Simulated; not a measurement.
**From ZrS2 to ZrP2**

System: ZrS2 (3 atoms in the cell).
Method of run A: DFT PBEsol, scalar-relativistic, plane waves, PAW, no spin polarisation.
System of run B: ZrP2 (3 atoms in the cell).

On run A: The structure derives from a Materials Project entry. On run B: The structure was made by swapping elements on the sites of another compound; it need not be a known phase. It belongs to a series of runs on one base structure; here: S -> P on all its sites. Text and figures count atoms from 1; the logs count them from 0 in places.

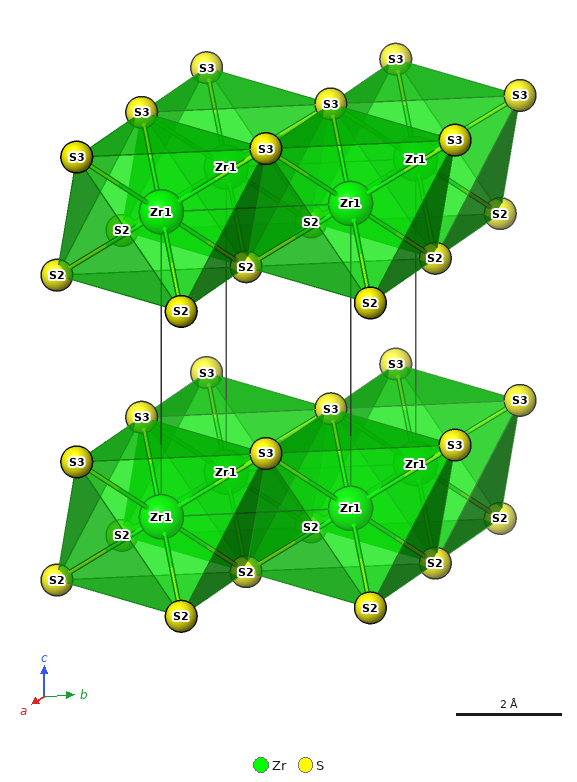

Fig. 1: The input geometry (polyhedral view of the cell of the calculation, seen slightly off an axis; polyhedra are completed across the faces of the cell; atoms are numbered from 1 in the order of the input). An atom can appear more than once, as a periodic image.

## Input, run A
```yaml
crystal:
  lattice:
    - [3.6913825498, 0.0, 0.0]
    - [-1.8456912749, 3.1968310632, 0.0]
    - [0.0, 0.0, 6.04107701]
  atoms:
    - { symbol: Zr, position: [0.0, 0.0, 0.0] }
    - { symbol: S, position: [0.66666667, 0.33333333, 0.76209003] }
    - { symbol: S, position: [0.33333333, 0.66666667, 0.23790997] }
basis:
  ecutwfc: 420
kpoints:
  mp_grid: { grid: [6, 6, 4] }
hamiltonian:
  xc: pbesol
scf:
  occupations: { method: gaussian, width: 0.1 }
output:
  forces: true
  stress: true
  eigenvalues: true
```

Launched with:
```bash
dft run input.yaml --threads 1 --pin off --max-ram 2560MiB --backend cpu --events-out ev --progress --plain --runs-dir out
```

Hardware: 1 thread of Intel Xeon @ 2.50GHz (Skylake/Cascade Lake), 64 GiB of memory available, shared host.

## Output, shortened to warnings, some set-up lines, iterations and results (run A)
```
Basis set: ecut = 420 eV, 1389 PW (Γ), exchange–correlation on 50×50×90 points (8 copies of the dense FFT grid, shifted against one another)
Symmetry: 12 space group operations
k-points: 24 of 144
Initial density: superposition of atomic densities (neutral atoms: chi_scale 0, normalization atom), corrected by the library's trained network
[...]
SCF iter   1: F=—  HF=-5903.129117 eV  |F-HF|=—  |Δ(HF+E_count)|=         —  Δρ=4.96e-3  dr2=3.94e-2  ethr=1.77e-3  ⟨swp⟩=5.2  Hψ=2096  notcnv=0
SCF iter   2: F=—  HF=-5903.121588 eV  |F-HF|=—  |Δ(HF+E_count)|=   7.53e-3  Δρ=1.57e-3  dr2=1.75e-3  ethr=1.64e-4  ⟨swp⟩=1.0  Hψ=576  notcnv=0
SCF iter   3: F=—  HF=-5903.121501 eV  |F-HF|=—  |Δ(HF+E_count)|=   8.71e-5  Δρ=8.01e-4  dr2=4.71e-4  ethr=7.30e-6  ⟨swp⟩=2.0  Hψ=566  notcnv=0
SCF iter   4: F=—  HF=-5903.121545 eV  |F-HF|=—  |Δ(HF+E_count)|=   4.41e-5  Δρ=1.25e-4  dr2=1.08e-5  ethr=1.96e-6  ⟨swp⟩=2.8  Hψ=701  notcnv=0
SCF iter   5: F=—  HF=-5903.121556 eV  |F-HF|=—  |Δ(HF+E_count)|=   1.15e-5  Δρ=2.95e-5  dr2=9.04e-7  ethr=4.50e-8  ⟨swp⟩=2.0  Hψ=519  notcnv=0
SCF iter   6: F=-5903.121558 eV  HF=-5903.121558 eV  |F-HF|=6.29e-8  |Δ(HF+E_count)|=   1.51e-6  Δρ=7.28e-6  dr2=6.92e-8  ethr=4.17e-10  ⟨swp⟩=6.0  Hψ=1875  notcnv=0
SCF 1 converged in 6 iterations: F = -5903.121558 eV  dr2 = 6.92e-8
SCF converged after 6 iterations
Free energy (F): -5903.121558 eV
Harris-Foulkes:  -5903.121558 eV  (|F-HF|=6.29e-8)
Internal energy: -5903.121558 eV  (E = F + TS)
E sigma→0 (E₀):  -5903.121558 eV
Fermi energy:    6.823065 eV
--- Per-component energies (eV) ---
  E_band       = -180.321272
  E_kinetic    = 544.898573
  E_local      = -1386.063658  (includes V_loc(G=0)·N_el)
  E_nonlocal   = 136.534256
  E_hartree    = 489.949208
  E_xc         = -352.816816
  E_vxc        = -365.123662  (∫ρ·V_xc dr)
  E_paw        = -4067.629485  (= ΣΔE_a)
  E_vpaw       = -90.471932  (= ΣTr[D̂ρ^β])
  E_aug_tail   = 0.000026  (compensation charges beyond the density's cutoff)
  E_ewald      = -1268.283280
  E_core_change = 0.289619  (= ΣΔE_core)
  E_smearing   = -0.000000  (= −TS)
  E_closure    = -0.000000  (closes the sum)
  Σ components = -5903.121558   (vs F -5903.121558, Δ=0.00e0)
--- Forces (eV/Å), atoms counted from 1 ---
  atom   1  Zr     0.00000000    -0.00000000     0.00000000
  atom   2  S      0.00000000     0.00000000     0.15947213
  atom   3  S      0.00000000    -0.00000000    -0.15947213
  max |Σ_I F_I| component: 1.85e-17 eV/Å
--- Stress (GPa, compression-positive) ---
       -3.014062       0.000000       0.000000
        0.000000      -3.014062       0.000000
        0.000000       0.000000      -1.389438
  P = ⅓ Tr σ = -2.4725 GPa (-24.725 kbar)
```

For run B the input was changed thus:
```diff
-    - [3.6913825498, 0.0, 0.0]
-    - [-1.8456912749, 3.1968310632, 0.0]
-    - [0.0, 0.0, 6.04107701]
+    - [3.6525841153, 0.0, 0.0]
+    - [-1.8262920576, 3.1632306333, 0.0]
+    - [0.0, 0.0, 5.9276768035]
-    - { symbol: S, position: [0.66666667, 0.33333333, 0.76209003] }
-    - { symbol: S, position: [0.33333333, 0.66666667, 0.23790997] }
+    - { symbol: P, position: [0.6666666667, 0.3333333333, 0.7531560895] }
+    - { symbol: P, position: [0.3333333333, 0.6666666667, 0.2468439105] }
```

How does run B compare with run A?

The total energies belong to different systems, so their difference says nothing on which is more stable or more accurate. The gap of 1.00 eV on the mesh closes. The pressure goes from −2.47 to −0.32 GPa. The largest force goes from 0.159 to 0.709 eV/Å. The volume per atom goes from 23.76 to 22.83 Å³. The number of SCF iterations is the same. The plane waves at Γ go from 1389 to 1315.

## Output, shortened to warnings, some set-up lines, iterations and results (run B)
```
Basis set: ecut = 420 eV, 1315 PW (Γ), exchange–correlation on 50×50×80 points (8 copies of the dense FFT grid, shifted against one another)
Symmetry: 12 space group operations
k-points: 24 of 144
Initial density: superposition of atomic densities (neutral atoms: chi_scale 0, normalization atom), corrected by the library's trained network
[...]
SCF iter   1: F=—  HF=-5609.226554 eV  |F-HF|=—  |Δ(HF+E_count)|=         —  Δρ=3.97e-3  dr2=1.69e-2  ethr=1.77e-3  ⟨swp⟩=6.0  Hψ=2243  notcnv=0
SCF iter   2: F=—  HF=-5609.223667 eV  |F-HF|=—  |Δ(HF+E_count)|=   2.89e-3  Δρ=2.01e-3  dr2=3.51e-3  ethr=7.70e-5  ⟨swp⟩=2.0  Hψ=595  notcnv=0
SCF iter   3: F=—  HF=-5609.223268 eV  |F-HF|=—  |Δ(HF+E_count)|=   3.99e-4  Δρ=5.49e-4  dr2=2.61e-4  ethr=1.59e-5  ⟨swp⟩=2.6  Hψ=529  notcnv=0
SCF iter   4: F=—  HF=-5609.223273 eV  |F-HF|=—  |Δ(HF+E_count)|=   4.71e-6  Δρ=1.10e-4  dr2=8.63e-6  ethr=1.18e-6  ⟨swp⟩=2.7  Hψ=583  notcnv=0
SCF iter   5: F=—  HF=-5609.223280 eV  |F-HF|=—  |Δ(HF+E_count)|=   6.67e-6  Δρ=2.83e-5  dr2=8.57e-7  ethr=3.92e-8  ⟨swp⟩=2.6  Hψ=573  notcnv=0
SCF iter   6: F=-5609.223280 eV  HF=-5609.223280 eV  |F-HF|=4.26e-8  |Δ(HF+E_count)|=   3.56e-7  Δρ=6.21e-6  dr2=3.60e-8  ethr=4.55e-10  ⟨swp⟩=7.7  Hψ=1855  notcnv=0
SCF 1 converged in 6 iterations: F = -5609.223280 eV  dr2 = 3.60e-8
SCF converged after 6 iterations
Free energy (F): -5609.223280 eV
Harris-Foulkes:  -5609.223280 eV  (|F-HF|=4.26e-8)
Internal energy: -5609.206022 eV  (E = F + TS)
E sigma→0 (E₀):  -5609.214651 eV
Entropy (-TS):   -0.017258 eV (-5.753 meV/atom)
Fermi energy:    7.194924 eV
--- Per-component energies (eV) ---
  E_band       = -150.283617
  E_kinetic    = 471.541663
  E_local      = -1246.229816  (includes V_loc(G=0)·N_el)
  E_nonlocal   = 149.665793
  E_hartree    = 440.642508
  E_xc         = -280.910192
  E_vxc        = -309.693616  (∫ρ·V_xc dr)
  E_paw        = -4008.351312  (= ΣΔE_a)
  E_vpaw       = -96.852692  (= ΣTr[D̂ρ^β])
  E_aug_tail   = 0.000030  (compensation charges beyond the density's cutoff)
  E_ewald      = -1135.822609
  E_core_change = 0.257913  (= ΣΔE_core)
  E_smearing   = -0.017258  (= −TS)
  E_closure    = -0.000000  (closes the sum)
  Σ components = -5609.223280   (vs F -5609.223280, Δ=0.00e0)
--- Forces (eV/Å), atoms counted from 1 ---
  atom   1  Zr     0.00000000     0.00000000     0.00000000
  atom   2  P      0.00000000     0.00000000    -0.70853627
  atom   3  P      0.00000000    -0.00000000     0.70853627
  max |Σ_I F_I| component: 3.70e-17 eV/Å
--- Stress (GPa, compression-positive) ---
       -0.499339       0.000000      -0.000000
        0.000000      -0.499339       0.000000
        0.000000       0.000000       0.051670
  P = ⅓ Tr σ = -0.3157 GPa (-3.157 kbar)
```

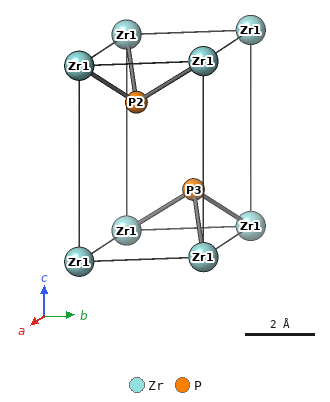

Fig. 2: The input structure of run B (ball-and-stick view of the cell of the calculation, seen slightly off an axis; atoms are numbered from 1 in the order of the input). An atom can appear more than once, as a periodic image.

## The two runs side by side

```csv
quantity,run A,run B
outcome,converged,converged
free energy per atom (eV),−1967.7072,−1869.7411
"energy per atom, smearing taken to zero (eV)",−1967.7072,−1869.7382
gap on the mesh (eV),1.00,0.00
pressure (GPa),−2.47,−0.32
volume per atom (Å³),23.76,22.83
largest force (eV/Å),0.159,0.709
SCF iterations,6,6
irreducible k-points,24,24
plane waves at Γ,1389,1315
wall time (shared host),2.4 s,2.5 s
```
